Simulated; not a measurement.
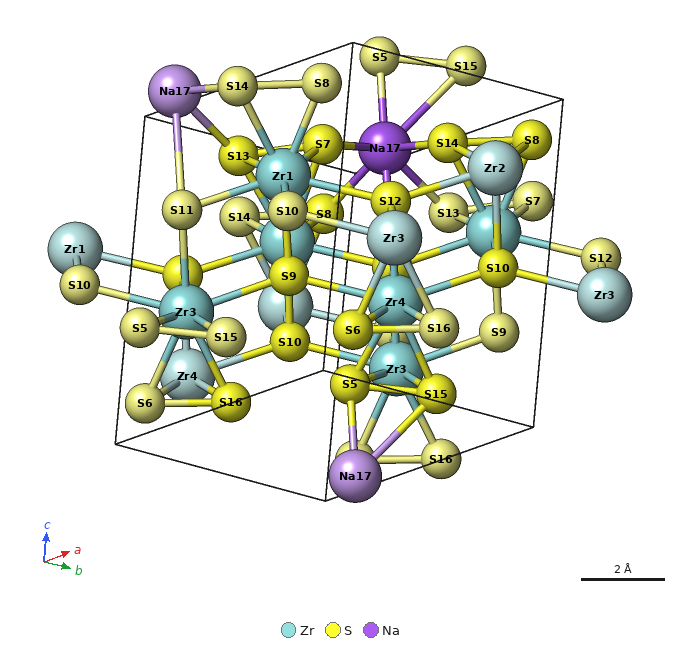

**Figure 1.** The starting structure (ball-and-stick view of the cell of the calculation, seen at an oblique angle; neighbours outside the cell are drawn fainter; atoms are numbered from 1 in the order of the input).

## Run report: NaZr₄S₁₂ (charge +1), nudged elastic band (part 1 of 2)

System: NaZr₄S₁₂ (defect cell, 17 atoms in the cell, total charge +1).
Method: DFT PBE+D3(BJ), scalar-relativistic, plane waves, PAW, no spin polarisation.

The structure derives from a Materials Project entry. It belongs to a series of runs on one base structure; here: climbing-image band for the jump of Na by 2.68 A. Figures and captions count atoms from 1; the log counts them from 0 in places.

### Input file
```yaml
crystal:
  lattice:
    - [-5.0855086177, 3.6094684657, -0.0218585681]
    - [-5.0855086177, -3.6094684657, -0.0218585681]
    - [-1.1283848425, 0.0, 8.8280334647]
  atoms:
    - { symbol: Zr, position: [0.7327872711, 0.9827960602, 0.6513495873] }
    - { symbol: Zr, position: [0.2399595145, 0.48999005, 0.6483587195] }
    - { symbol: Zr, position: [0.2659612212, 0.0262900496, 0.3489826381] }
    - { symbol: Zr, position: [0.7762629109, 0.5159890329, 0.3489700134] }
    - { symbol: S, position: [0.4214697814, 0.6715241451, 0.2038204068] }
    - { symbol: S, position: [0.9334458186, 0.1834837799, 0.1714699943] }
    - { symbol: S, position: [0.577893596, 0.2965691588, 0.8362268528] }
    - { symbol: S, position: [0.0465358318, 0.8279256467, 0.8362398704] }
    - { symbol: S, position: [0.5123682285, 0.2566316486, 0.4437140769] }
    - { symbol: S, position: [0.0066218323, 0.762379926, 0.4437045571] }
    - { symbol: S, position: [0.4968753848, 0.746883033, 0.5592640724] }
    - { symbol: S, position: [0.9961833908, 0.2462130685, 0.5600669145] }
    - { symbol: S, position: [0.3457673102, 0.1289394077, 0.8243437032] }
    - { symbol: S, position: [0.8789581935, 0.5957529509, 0.8243647944] }
    - { symbol: S, position: [0.6305881798, 0.8806026654, 0.1643430399] }
    - { symbol: S, position: [0.1393569345, 0.3893471182, 0.1646940081] }
    - { symbol: Na, position: [0.4537957578, 0.7038034295, 0.9229880493] }
total_charge: 1
basis:
  ecutwfc: 420
  xc_grid: 2
kpoints:
  mp_grid: { grid: [3, 3, 2], shift: [0.0, 0.0, 0.5] }
hamiltonian:
  xc: pbe
  dispersion: d3bj
scf:
  occupations: { method: gaussian, width: 0.02 }
output:
  forces: true
neb:
  images: 5
  f_tol: 0.05
  max_iterations: 70
  order_check: false
  final_atoms:
    - { symbol: Zr, position: [0.7340387788, 0.9737099504, 0.6510173619] }
    - { symbol: Zr, position: [0.2237370891, 0.4840109671, 0.6510299866] }
    - { symbol: Zr, position: [0.2672127289, 0.0172039398, 0.3486504127] }
    - { symbol: Zr, position: [0.7600404855, 0.51000995, 0.3516412805] }
    - { symbol: S, position: [0.422106404, 0.7034308412, 0.1637731472] }
    - { symbol: S, position: [0.9534641682, 0.1720743533, 0.1637601296] }
    - { symbol: S, position: [0.5785302186, 0.3284758549, 0.7961795932] }
    - { symbol: S, position: [0.0665541814, 0.8165162201, 0.8285300057] }
    - { symbol: S, position: [0.5031246152, 0.253116967, 0.4407359276] }
    - { symbol: S, position: [0.0038166092, 0.7537869315, 0.4399330855] }
    - { symbol: S, position: [0.4876317715, 0.7433683514, 0.5562859231] }
    - { symbol: S, position: [0.9933781677, 0.237620074, 0.5562954429] }
    - { symbol: S, position: [0.3694118202, 0.1193973346, 0.8356569601] }
    - { symbol: S, position: [0.8606430655, 0.6106528818, 0.8353059919] }
    - { symbol: S, position: [0.6542326898, 0.8710605923, 0.1756562968] }
    - { symbol: S, position: [0.1210418065, 0.4042470491, 0.1756352056] }
    - { symbol: Na, position: [0.5462042422, 0.2961965705, 1.0770119507] }
```

Run as:
```bash
dft run input.yaml --threads 4 --pin off --max-ram 10240MiB --backend cpu --events-out ev --progress --plain --runs-dir out
```

### Log
```
Warning: neb: disabling space-group detection — the band's intermediate images generally break the endpoint symmetry, so no spatial operation reduces the k-mesh or symmetrises the density, except that a semilocal band can use its path's symmetry ahead of convergence; time reversal is kept, so that k and −k are solved as one point where they differ and the mesh holds both, and exact exchange and, on two spinor components, a DFT+U term hold to it where the run has them: on two components no moment then forms, and a state that bears one, which a typed moment (crystal.atoms[].spin; refused beside efield: under a hybrid functional) reaches, can lie lower, under hf by electronvolts; crystal.symmetry.detect: false (a key that needs symmetry detection or time reversal refuses this as the deck is read) with time_reversal: false beside it drops time reversal too
Engine: dft, x86_64-unknown-linux-gnu
Pseudopotentials: kind: paw
Pseudopotential: Zr, paw, valence charge 12, recommended cutoff 420 eV (normal), Zr.paw
Pseudopotential: S, paw, valence charge 6, recommended cutoff 420 eV (normal), S.paw
Pseudopotential: Na, paw, valence charge 9, recommended cutoff 420 eV (normal), Na.paw
Functional definition: PBE
  parameter kappa = 0.804
  parameter beta = 0.06672455060314922
  exchange = pbe_x(kappa = kappa, mu = beta*pi^2/3)
  correlation = pbe_c(beta = beta)
parallel-image band execution: 4 concurrent image workers
NEB image 0
Crystal: 17 atoms, lattice volume = 324.273 Å³
Basis set: ecut = 420 eV, 6321 PW (Γ), exchange–correlation on 90×90×120 points (8 copies of the dense FFT grid, shifted against one another)
Bands: 81, of which v1, the nominal top of the filled ones, is band 64 counted from 1 (63 counted from 0)
Symmetry: 1 space group operations
k-points: 9 of 18 (time reversal used)
Non-local potential: Zr, projectors of the file, l = 0: 3, l = 1: 2, l = 2: 2, l = 3: 2
Non-local potential: S, projectors of the file, l = 0: 2, l = 1: 2, l = 2: 2
Non-local potential: Na, projectors of the file, l = 0: 3, l = 1: 2, l = 2: 1
PAW form: soft (Blöchl's): semilocal exchange-correlation on the pseudo side does not see the compensation charge
PAW one-centre angular grid: Zr, 590 points (default); XC on 64 Gauss nodes
PAW one-centre angular grid: S, 110 points (default); XC on 64 Gauss nodes
PAW one-centre angular grid: Na, 110 points (default); XC on 64 Gauss nodes
Initial density: superposition of atomic densities (neutral atoms scaled as one to the charged cell's electrons: chi_scale 0, normalization atom), corrected by the library's trained network
Initial wavefunctions: pseudopotential atomic-orbital guess
Functional: x = pbe(κ = 0.804, μ = 0.2195149727645171), c = pbe(β = 0.06672455060314922)
SCF iter   1: F=—  HF=-29082.689885 eV  |F-HF|=—  |Δ(HF+E_count)|=         —  Δρ=1.38e-2  dr2=2.46e0  ethr=1.77e-3  ⟨swp⟩=6.0  Hψ=2989  notcnv=0  defer=12
preconditioner: auto → Resta (q_TF=auto, 2.337 Å⁻¹)  ε∞=6.2  [insulator: Δε(μ)=0.959 eV  Ē_g=8.475 eV  σ=0.020 eV  W_gap=1.00  n_scr=76 (ndim 8)  ℏωp=19.3 eV  f_vac=0.005  D(μ)=0.00/eV (n_scr^D=0)  ε∞_Penn≈6.2]
SCF iter   2: F=—  HF=-29082.294573 eV  |F-HF|=—  |Δ(HF+E_count)|=   3.95e-1  Δρ=4.46e-3  dr2=1.07e-1  ethr=1.77e-3  ⟨swp⟩=2.2  Hψ=884  notcnv=0  defer=117
SCF iter   3: F=—  HF=-29082.276598 eV  |F-HF|=—  |Δ(HF+E_count)|=   1.80e-2  Δρ=2.17e-3  dr2=2.90e-2  ethr=8.36e-5  ⟨swp⟩=2.0  Hψ=1071  notcnv=0  defer=117
SCF iter   4: F=—  HF=-29082.271485 eV  |F-HF|=—  |Δ(HF+E_count)|=   5.11e-3  Δρ=5.05e-4  dr2=1.83e-3  ethr=2.26e-5  ⟨swp⟩=2.0  Hψ=955  notcnv=0  defer=117
SCF iter   5: F=—  HF=-29082.271553 eV  |F-HF|=—  |Δ(HF+E_count)|=   6.80e-5  Δρ=2.13e-4  dr2=1.74e-4  ethr=1.43e-6  ⟨swp⟩=2.0  Hψ=1188  notcnv=0  defer=117
SCF iter   6: F=—  HF=-29082.271647 eV  |F-HF|=—  |Δ(HF+E_count)|=   9.42e-5  Δρ=4.95e-5  dr2=1.22e-5  ethr=1.36e-7  ⟨swp⟩=2.0  Hψ=1188  notcnv=0  defer=117
SCF iter   7: F=—  HF=-29082.271317 eV  |F-HF|=—  |Δ(HF+E_count)|=   3.30e-4  Δρ=1.91e-5  dr2=2.15e-6  ethr=9.51e-9  ⟨swp⟩=2.0  Hψ=1305  notcnv=0  defer=117
SCF iter   8: F=—  HF=-29082.271318 eV  |F-HF|=—  |Δ(HF+E_count)|=   8.41e-7  Δρ=7.03e-6  dr2=2.88e-7  ethr=1.68e-9  ⟨swp⟩=2.0  Hψ=1188  notcnv=0  defer=117
SCF iter   9: F=-29082.271318 eV  HF=-29082.271318 eV  |F-HF|=6.02e-9  |Δ(HF+E_count)|=   2.34e-7  Δρ=2.83e-6  dr2=3.94e-8  ethr=7.81e-11  ⟨swp⟩=4.0  Hψ=2254  notcnv=0
SCF 1 converged in 9 iterations: F = -29082.271318 eV  dr2 = 3.94e-8
  greatest PAW one-centre occupation: 0.999 electrons in one spin orbital (limit 2), on the Na atom at site 16 (counted from 0), in its partial waves of l = 0
NSCF: frozen V_eff on 9 k-points
NEB image 6
SCF iter   1: F=—  HF=-29082.689887 eV  |F-HF|=—  |Δ(HF+E_count)|=         —  Δρ=1.38e-2  dr2=2.46e0  ethr=1.77e-3  ⟨swp⟩=6.0  Hψ=2992  notcnv=0  defer=11
SCF iter   2: F=—  HF=-29082.294557 eV  |F-HF|=—  |Δ(HF+E_count)|=   3.95e-1  Δρ=4.46e-3  dr2=1.07e-1  ethr=1.77e-3  ⟨swp⟩=2.2  Hψ=884  notcnv=0  defer=117
SCF iter   3: F=—  HF=-29082.276590 eV  |F-HF|=—  |Δ(HF+E_count)|=   1.80e-2  Δρ=2.17e-3  dr2=2.89e-2  ethr=8.36e-5  ⟨swp⟩=2.0  Hψ=1071  notcnv=0  defer=117
SCF iter   4: F=—  HF=-29082.271483 eV  |F-HF|=—  |Δ(HF+E_count)|=   5.11e-3  Δρ=5.05e-4  dr2=1.84e-3  ethr=2.26e-5  ⟨swp⟩=2.0  Hψ=955  notcnv=0  defer=117
SCF iter   5: F=—  HF=-29082.271553 eV  |F-HF|=—  |Δ(HF+E_count)|=   7.02e-5  Δρ=2.14e-4  dr2=1.74e-4  ethr=1.43e-6  ⟨swp⟩=2.0  Hψ=1188  notcnv=0  defer=117
SCF iter   6: F=—  HF=-29082.271655 eV  |F-HF|=—  |Δ(HF+E_count)|=   1.02e-4  Δρ=4.97e-5  dr2=1.23e-5  ethr=1.36e-7  ⟨swp⟩=2.0  Hψ=1188  notcnv=0  defer=117
SCF iter   7: F=—  HF=-29082.271317 eV  |F-HF|=—  |Δ(HF+E_count)|=   3.38e-4  Δρ=1.94e-5  dr2=2.26e-6  ethr=9.64e-9  ⟨swp⟩=2.0  Hψ=1305  notcnv=0  defer=117
SCF iter   8: F=—  HF=-29082.271318 eV  |F-HF|=—  |Δ(HF+E_count)|=   8.35e-7  Δρ=7.07e-6  dr2=2.92e-7  ethr=1.77e-9  ⟨swp⟩=2.0  Hψ=1188  notcnv=0  defer=117
SCF iter   9: F=-29082.271318 eV  HF=-29082.271318 eV  |F-HF|=5.53e-9  |Δ(HF+E_count)|=   2.43e-7  Δρ=2.86e-6  dr2=3.94e-8  ethr=7.81e-11  ⟨swp⟩=4.0  Hψ=2267  notcnv=0
SCF 2 converged in 9 iterations: F = -29082.271318 eV  dr2 = 3.94e-8
[... from here on the iterations of each SCF are left out, up to the last one ...]
NSCF: frozen V_eff on 9 k-points
NEB end point (image 0): max|allowed force component| = 9.932e-3 eV/Å (the criterion of neb.relax_end_points is 1.000e-2)
NEB end point (image 6): max|allowed force component| = 9.931e-3 eV/Å (the criterion of neb.relax_end_points is 1.000e-2)
NEB image 1
preconditioner: auto → Resta (q_TF=auto, 2.337 Å⁻¹)  ε∞=6.2  [insulator: Δε(μ)=0.963 eV  Ē_g=8.486 eV  σ=0.020 eV  W_gap=1.00  n_scr=76 (ndim 8)  ℏωp=19.3 eV  f_vac=0.005  D(μ)=0.00/eV (n_scr^D=0)  ε∞_Penn≈6.2]
SCF 3 converged in 9 iterations: F = -29081.771133 eV  dr2 = 3.07e-8
NEB image 2
preconditioner: auto → Resta (q_TF=auto, 2.337 Å⁻¹)  ε∞=6.2  [insulator: Δε(μ)=0.978 eV  Ē_g=8.493 eV  σ=0.020 eV  W_gap=1.00  n_scr=76 (ndim 8)  ℏωp=19.3 eV  f_vac=0.005  D(μ)=0.00/eV (n_scr^D=0)  ε∞_Penn≈6.2]
SCF 4 converged in 9 iterations: F = -29080.661109 eV  dr2 = 2.22e-8
NEB image 3
preconditioner: auto → Resta (q_TF=auto, 2.337 Å⁻¹)  ε∞=6.2  [insulator: Δε(μ)=0.996 eV  Ē_g=8.498 eV  σ=0.020 eV  W_gap=1.00  n_scr=76 (ndim 8)  ℏωp=19.3 eV  f_vac=0.005  D(μ)=0.00/eV (n_scr^D=0)  ε∞_Penn≈6.2]
SCF 5 converged in 9 iterations: F = -29080.033673 eV  dr2 = 1.50e-8
NEB image 4
SCF 6 converged in 9 iterations: F = -29080.661109 eV  dr2 = 2.23e-8
NEB image 5
SCF 7 converged in 9 iterations: F = -29081.771133 eV  dr2 = 3.06e-8
NEB iter   1: max|band force component| = 4.333e0 eV/Å  barrier→ = 2.2376 eV  barrier← = 2.2376 eV  Δτ_max = 0.2000 Å  (63 SCF iters)
NEB image 1
Initial density: handed on by an earlier stage of this run
Initial wavefunctions: those handed on with the density
preconditioner: auto → Resta (q_TF=auto, 2.337 Å⁻¹)  ε∞=6.0  [insulator: Δε(μ)=1.127 eV  Ē_g=8.635 eV  σ=0.020 eV  W_gap=1.00  n_scr=76 (ndim 8)  ℏωp=19.3 eV  f_vac=0.010  D(μ)=0.00/eV (n_scr^D=0)  ε∞_Penn≈6.0]
SCF 8 converged in 9 iterations: F = -29082.049500 eV  dr2 = 9.10e-9
NEB image 2
preconditioner: auto → Resta (q_TF=auto, 2.337 Å⁻¹)  ε∞=6.0  [insulator: Δε(μ)=1.120 eV  Ē_g=8.638 eV  σ=0.020 eV  W_gap=1.00  n_scr=76 (ndim 8)  ℏωp=19.3 eV  f_vac=0.011  D(μ)=0.00/eV (n_scr^D=0)  ε∞_Penn≈6.0]
SCF 9 converged in 9 iterations: F = -29081.599079 eV  dr2 = 1.78e-8
NEB image 3
preconditioner: auto → Resta (q_TF=auto, 2.337 Å⁻¹)  ε∞=6.0  [insulator: Δε(μ)=1.147 eV  Ē_g=8.642 eV  σ=0.020 eV  W_gap=1.00  n_scr=76 (ndim 8)  ℏωp=19.3 eV  f_vac=0.011  D(μ)=0.00/eV (n_scr^D=0)  ε∞_Penn≈6.0]
SCF 10 converged in 9 iterations: F = -29081.304238 eV  dr2 = 1.26e-8
NEB image 4
SCF 11 converged in 9 iterations: F = -29081.599079 eV  dr2 = 1.78e-8
NEB image 5
SCF 12 converged in 9 iterations: F = -29082.049500 eV  dr2 = 9.09e-9
NEB iter   2: max|band force component| = 1.008e0 eV/Å  barrier→ = 0.9671 eV  barrier← = 0.9671 eV  Δτ_max = 0.1024 Å  (45 SCF iters)
[... from here on the SCF iterations and repeated set-up lines of each step are left out, up to the last step ...]
NEB image 1
SCF 13 converged in 7 iterations: F = -29082.088465 eV  dr2 = 8.79e-8
NEB image 2
SCF 14 converged in 8 iterations: F = -29081.680073 eV  dr2 = 5.85e-8
NEB image 3
SCF 15 converged in 8 iterations: F = -29081.445283 eV  dr2 = 8.17e-8
NEB image 4
SCF 16 converged in 8 iterations: F = -29081.680073 eV  dr2 = 5.84e-8
NEB image 5
SCF 17 converged in 7 iterations: F = -29082.088465 eV  dr2 = 8.79e-8
NEB iter   3: max|band force component| = 3.229e-1 eV/Å  barrier→ = 0.8260 eV  barrier← = 0.8260 eV  CI = image 3  Δτ_max = 0.0559 Å  (38 SCF iters)
NEB image 1
SCF 18 converged in 7 iterations: F = -29082.095353 eV  dr2 = 2.19e-8
NEB image 2
SCF 19 converged in 7 iterations: F = -29081.714906 eV  dr2 = 4.42e-8
NEB image 3
SCF 20 converged in 7 iterations: F = -29081.509022 eV  dr2 = 7.84e-8
NEB image 4
SCF 21 converged in 7 iterations: F = -29081.714906 eV  dr2 = 4.35e-8
NEB image 5
SCF 22 converged in 7 iterations: F = -29082.095353 eV  dr2 = 2.19e-8
NEB iter   4: max|band force component| = 2.313e-1 eV/Å  barrier→ = 0.7623 eV  barrier← = 0.7623 eV  CI = image 3  Δτ_max = 0.0473 Å  (35 SCF iters)
NEB image 1
SCF 23 converged in 7 iterations: F = -29082.097559 eV  dr2 = 1.98e-8
NEB image 2
SCF 24 converged in 7 iterations: F = -29081.725904 eV  dr2 = 3.46e-8
NEB image 3
SCF 25 converged in 7 iterations: F = -29081.528539 eV  dr2 = 5.42e-8
NEB image 4
SCF 26 converged in 7 iterations: F = -29081.725904 eV  dr2 = 3.45e-8
NEB image 5
SCF 27 converged in 7 iterations: F = -29082.097559 eV  dr2 = 1.98e-8
NEB iter   5: max|band force component| = 1.239e-1 eV/Å  barrier→ = 0.7428 eV  barrier← = 0.7428 eV  CI = image 3  Δτ_max = 0.0268 Å  (35 SCF iters)
NEB image 1
SCF 28 converged in 6 iterations: F = -29082.096374 eV  dr2 = 9.67e-8
NEB image 2
SCF 29 converged in 6 iterations: F = -29081.726814 eV  dr2 = 7.14e-8
NEB image 3
SCF 30 converged in 6 iterations: F = -29081.532291 eV  dr2 = 7.07e-8
NEB image 4
SCF 31 converged in 6 iterations: F = -29081.726814 eV  dr2 = 7.14e-8
NEB image 5
SCF 32 converged in 6 iterations: F = -29082.096374 eV  dr2 = 9.64e-8
NEB iter   6: max|band force component| = 7.707e-2 eV/Å  barrier→ = 0.7390 eV  barrier← = 0.7390 eV  CI = image 3  Δτ_max = 0.0042 Å  (30 SCF iters)
NEB image 1
preconditioner: auto → Resta (q_TF=auto, 2.337 Å⁻¹)  ε∞=6.0  [insulator: Δε(μ)=1.144 eV  Ē_g=8.641 eV  σ=0.020 eV  W_gap=1.00  n_scr=76 (ndim 8)  ℏωp=19.3 eV  f_vac=0.010  D(μ)=0.00/eV (n_scr^D=0)  ε∞_Penn≈6.0]
SCF 33 converged in 5 iterations: F = -29082.096859 eV  dr2 = 1.46e-8
NEB image 2
preconditioner: auto → Resta (q_TF=auto, 2.337 Å⁻¹)  ε∞=6.0  [insulator: Δε(μ)=1.160 eV  Ē_g=8.642 eV  σ=0.020 eV  W_gap=1.00  n_scr=76 (ndim 8)  ℏωp=19.3 eV  f_vac=0.009  D(μ)=0.00/eV (n_scr^D=0)  ε∞_Penn≈6.0]
SCF 34 converged in 5 iterations: F = -29081.727213 eV  dr2 = 2.18e-8
NEB image 3
preconditioner: auto → Resta (q_TF=auto, 2.337 Å⁻¹)  ε∞=6.0  [insulator: Δε(μ)=1.174 eV  Ē_g=8.640 eV  σ=0.020 eV  W_gap=1.00  n_scr=76 (ndim 8)  ℏωp=19.3 eV  f_vac=0.009  D(μ)=0.00/eV (n_scr^D=0)  ε∞_Penn≈6.0]
SCF 35 converged in 5 iterations: F = -29081.532864 eV  dr2 = 3.30e-8
NEB image 4
SCF 36 converged in 5 iterations: F = -29081.727213 eV  dr2 = 2.18e-8
NEB image 5
iter 1 solved again at ethr=7.62e-8 eV; its pass at ethr=3.10e-3 eV (dr2=9.75e-5 eV) is discarded
SCF iter   1: F=—  HF=-29082.096902 eV  |F-HF|=—  |Δ(HF+E_count)|=         —  Δρ=1.95e-4  dr2=9.80e-5  ethr=7.62e-8  ⟨swp⟩=2.9  Hψ=2560  notcnv=0
SCF iter   2: F=—  HF=-29082.096863 eV  |F-HF|=—  |Δ(HF+E_count)|=   3.82e-5  Δρ=1.03e-4  dr2=2.33e-5  ethr=7.62e-8  ⟨swp⟩=2.0  Hψ=1152  notcnv=0
SCF iter   3: F=—  HF=-29082.096859 eV  |F-HF|=—  |Δ(HF+E_count)|=   4.52e-6  Δρ=1.74e-5  dr2=1.30e-6  ethr=1.82e-8  ⟨swp⟩=2.7  Hψ=1112  notcnv=0
SCF iter   4: F=—  HF=-29082.096859 eV  |F-HF|=—  |Δ(HF+E_count)|=   4.83e-8  Δρ=4.96e-6  dr2=1.30e-7  ethr=1.02e-9  ⟨swp⟩=2.0  Hψ=1133  notcnv=0
SCF iter   5: F=-29082.096859 eV  HF=-29082.096859 eV  |F-HF|=1.51e-9  |Δ(HF+E_count)|=   2.11e-8  Δρ=1.80e-6  dr2=1.47e-8  ethr=7.81e-11  ⟨swp⟩=4.0  Hψ=2204  notcnv=0
SCF 37 converged in 5 iterations: F = -29082.096859 eV  dr2 = 1.47e-8
NEB image 1
NSCF: frozen V_eff on 9 k-points
NEB image 2
NSCF: frozen V_eff on 9 k-points
NEB image 4
NSCF: frozen V_eff on 9 k-points
NEB image 5
NSCF: frozen V_eff on 9 k-points
NEB image 3
NSCF: frozen V_eff on 9 k-points
the band table was solved once a step of the walk had ended and its energy, with any forces and stress, was formed, with the checks that follow a solve (3082 applications of the Hamiltonian). They found nothing against the state; the energy, forces and stress were not computed again (output.eigenvalues in the input reference)
NEB iter   7: max|band force component| = 3.328e-2 eV/Å  barrier→ = 0.7385 eV  barrier← = 0.7385 eV  CI = image 3  Δτ_max = 0.0000 Å  (25 SCF iters)
```

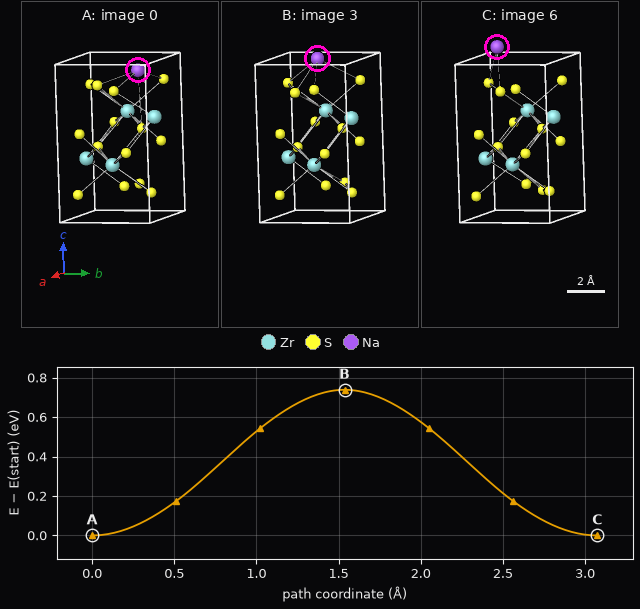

**Figure 2.** Images of the last band (counted from 0; ball-and-stick, simulation cell, seen slightly off an axis), with the moving atom and its periodic copies ringed, above the energy along the path; the line is a cubic interpolation that uses the forces. The highest image is number 3, 0.738 eV above the start and 0.738 eV above the end (the climbing image); start and end have the same energy. The path is 3.07 Å long, and Na17 moves most (2.68 Å). The band converged in 7 iterations.

```
SCF converged after 5 iterations
Free energy (F): -29081.532864 eV
Harris-Foulkes:  -29081.532864 eV  (|F-HF|=3.43e-9)
Internal energy: -29081.532864 eV  (E = F + TS)
E sigma→0 (E₀):  -29081.532864 eV
Fermi energy:    8.899111 eV
--- Per-component energies (eV) ---
  E_band       = -666.771228
  E_kinetic    = 2746.105423
  E_local      = -6477.838664  (includes V_loc(G=0)·N_el)
  E_nonlocal   = 770.221877
  E_hartree    = 2290.372296
  E_xc         = -1855.567367
  E_vxc        = -1869.514620  (∫ρ·V_xc dr)
  E_paw        = -19279.847779  (= ΣΔE_a)
  E_vpaw       = -416.491411  (= ΣTr[D̂ρ^β])
  E_aug_tail   = 0.000088  (compensation charges beyond the density's cutoff)
  E_ewald      = -7268.441630
  E_disp       = -6.537108  (pairwise vdW)
  E_smearing   = -0.000000  (= −TS)
  E_closure    = -0.000000  (closes the sum)
  E_deformation_potential = 15.641924  (in the stress; not in F)
  Σ components = -29081.532864   (vs F -29081.532864, Δ=0.00e0)
```

Run time: the PBE+D3(BJ) path search behind this (17 atoms in its input) took 8 min of wall time on 4 threads of Intel Xeon at 2.5 GHz (Skylake/Cascade Lake), with a peak memory of 1.9 GiB. The host was shared, so the time is rough. The program was a development build.
